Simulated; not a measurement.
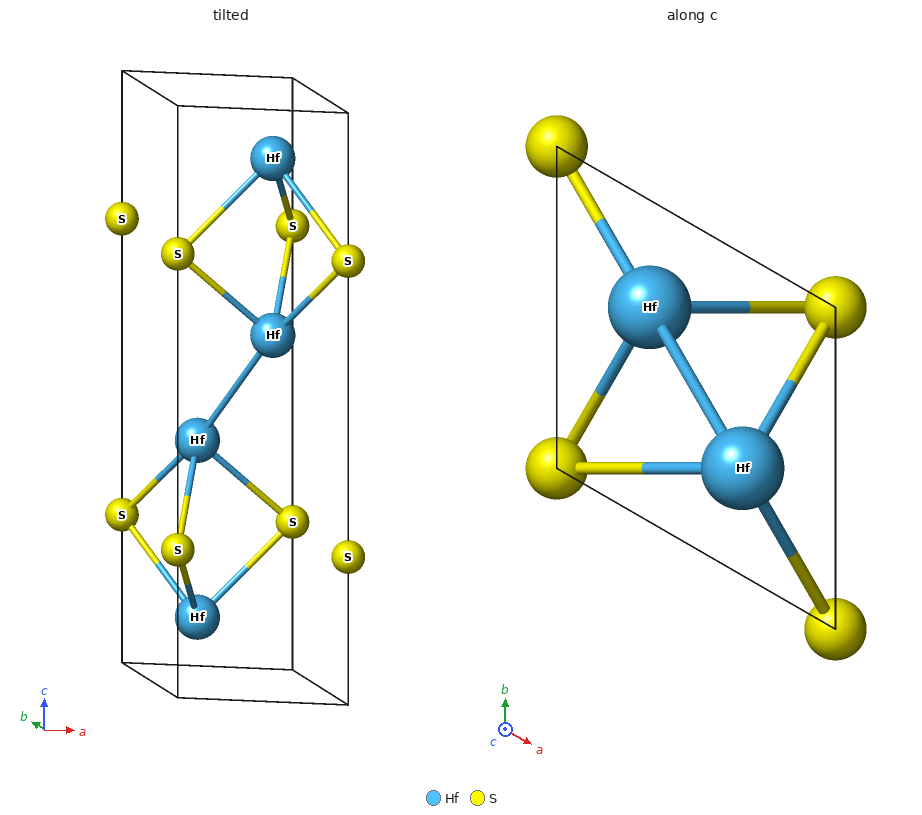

View slightly off an axis and along the c axis, drawn as a ball-and-stick model. The parallelepiped is the conventional unit cell. Cell: a = 3.39 Å, b = 3.39 Å, c = 11.81 Å, α = 90.00°, β = 90.00°, γ = 120.00°.

The model was built from a structure listed in the Materials Project. Earlier steps of the study may have refined or changed the cell and positions. A calculation with the program used it as input.

**Describe the crystal.**

The stoichiometry is Hf$_{2}$S. Space group P6_3/mmc (No. 194), lattice primitive hexagonal. In the cell are 4 Hf, 2 S, which makes 2 formula units. The neighbours of Hf are three Hf and three S (about 3.1 Å to Hf, 2.6 Å to S). The neighbours of S are six Hf in a trigonal prismatic arrangement at about 2.6 Å. Not all metal-metal contacts are counted. The bonds build a three-dimensional framework.

All computed values are from DFT r2SCAN, scalar-relativistic, plane waves, PAW. Settings: an energy cutoff of 500 eV, a 12×12×4 sampling of the Brillouin zone, Gaussian smearing of 0.1 eV, no spin polarisation.

**Is it conducting or gapped at this level?**

A metal: bands cross the Fermi level.

**What are the atomic charges by Bader's partition?**

Hf +0.72 e; S -1.44 e.

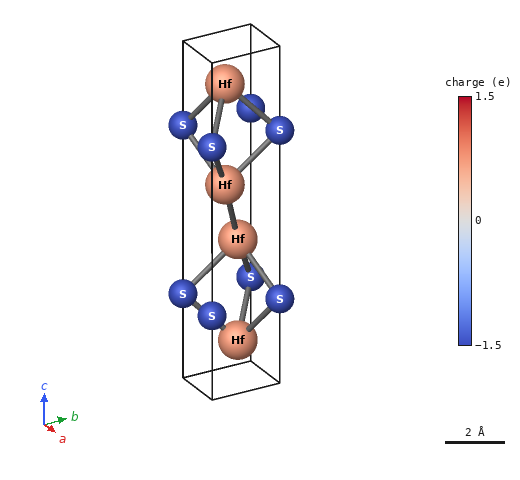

The atoms coloured by those charges. The run's cell of 6 atoms is drawn.

**Does this geometry sit at a stationary point of the energy?**

No. The largest force is 0.07 eV/Å, on Hf. The pressure is -1.4 GPa, so the cell would contract. The stress isn't hydrostatic: its largest component is 2.0 GPa in size.

Timing: the r2SCAN single point behind this (6 atoms in its input) took 5.2 min on one thread of Intel Xeon Platinum 8175M (Skylake/Cascade Lake). Command: `dft run input.yaml --threads 1 --pin off --max-ram 2560MiB --backend cpu --events-out ev --progress --plain --runs-dir out`. The host was shared with other jobs. The program was a development build.
